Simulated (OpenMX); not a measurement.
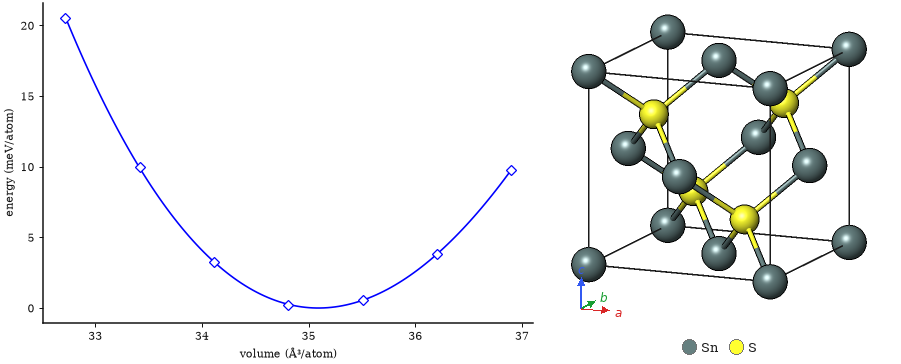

Plotted: energy against volume for SnS, space group F-43m (No. 216). The conventional cell is drawn beside the plot.

Cell as given: a = 4.618 Å, b = 4.618 Å, c = 4.618 Å, α = 60.00°, β = 60.00°, γ = 60.00°; 2 atoms.

Computed with OpenMX 3.8.5: DFT in numerical atomic orbitals with pseudopotentials, no spin polarisation; energies at scaled volumes of the given cell, shape and fractions fixed, counted from the fit's minimum, third-order Birch-Murnaghan fit. Level: PBE.

k mesh 7×7×7; occupations Fermi–Dirac; smearing width 0.05 eV; potentials OpenMX 2013 PBE set; program settings basis standard, basis files Sn Sn7.0-s3p2d2, basis files S S7.0-s2p2d1f1, grid cutoff 6802.85 eV, grid points 50-50-50.

Give the values behind the plot as a table.

```
volume (Å³/atom)  energy (meV/atom)
           32.72              20.55
           33.42               9.96
           34.11               3.27
           34.81               0.19
           35.51               0.58
           36.20               3.85
           36.90               9.75
```

Limits of the calculation: few d functions beyond semicore.

Timing: 7 of the runs behind this (PBE single point; inputs of 2 atoms) needed 39 to 44 s of wall time each (median 42 s), on one thread of Arm Neoverse V2. Launch command: `openmx SnS.dat -nt 1 > SnS.std`. The hosts were shared with other jobs.
